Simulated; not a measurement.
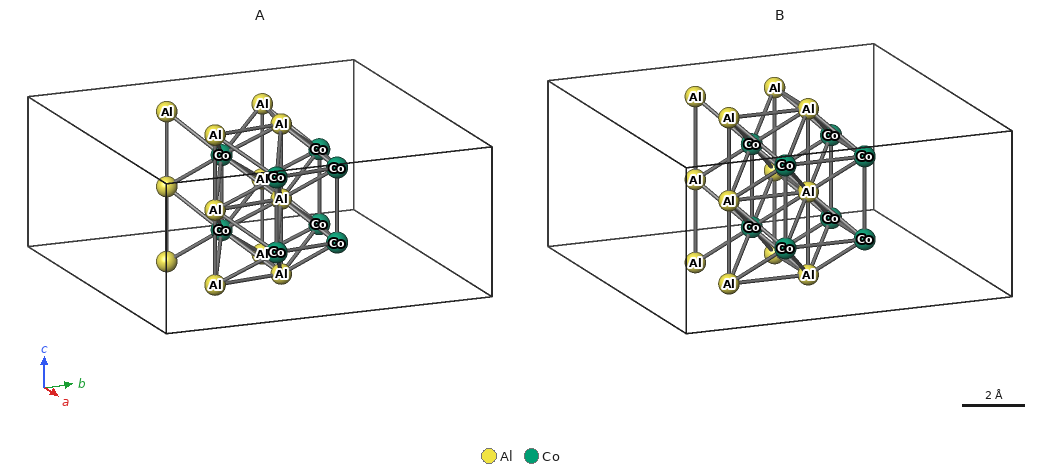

Two geometries of a wire of composition AlCo, drawn at one scale. One is the start of a relaxation, the other its converged end. A ball-and-stick model of the 2 repeat of the cell, with the vacuum cut short, seen slightly off an axis.

Theory: DFT PBEsol, scalar-relativistic, plane waves, PAW. Settings: plane-wave cutoff 420 eV; k-point mesh 1 × 1 × 19; occupations gaussian; smearing width 0.05 eV; no spin polarisation; cell relaxed at fixed a, b, alpha, beta, gamma; force threshold 0.02 eV/Å; at most 45 steps.

**Which one is relaxed?**

Structure A is the relaxed one. Case: wire along [0 0 1], 8 atoms a period. The largest moves relative to the structure's centre, 0.37 Å, are those of Co atoms. Largest moves by element: Co 0.37 Å, Al 0.30 Å. Along the periodic axis the drawn cell goes c 5.645 → 5.101 Å (−9.6 %). Near-neighbour distances that change, for instance: Co–Co 2.823 → 2.325 Å, Al–Al 2.823 → 2.550 Å, Co–Co 2.823 → 2.550 Å, Al–Co 2.444 → 2.323 Å. Among the angles between lasting bonds that change: Co–Co–Co 90.0° → 106.9°, Al–Co–Al 70.5° → 65.6°, Co–Al–Co 70.5° → 66.6°. The energy falls by 1.550 eV per cell of the calculation in 6 accepted moves (7 points after the start). Largest force component: 1.2 eV/Å at the start, 0.0019 eV/Å at the end. The SCF was repeated once at an unchanged geometry on a basis and grid sized afresh for the cell, which shifted the energy by 3.6 meV per cell of the calculation at most. The run took 2.3 min on 4 threads of Intel(R) Xeon(R) Platinum 8259CL CPU @ 2.50GHz (Skylake/Cascade Lake) (shared host), peak memory 1 GiB.

Limits of the set-up: the k-point mesh may be coarse for a cell with partly filled bands.
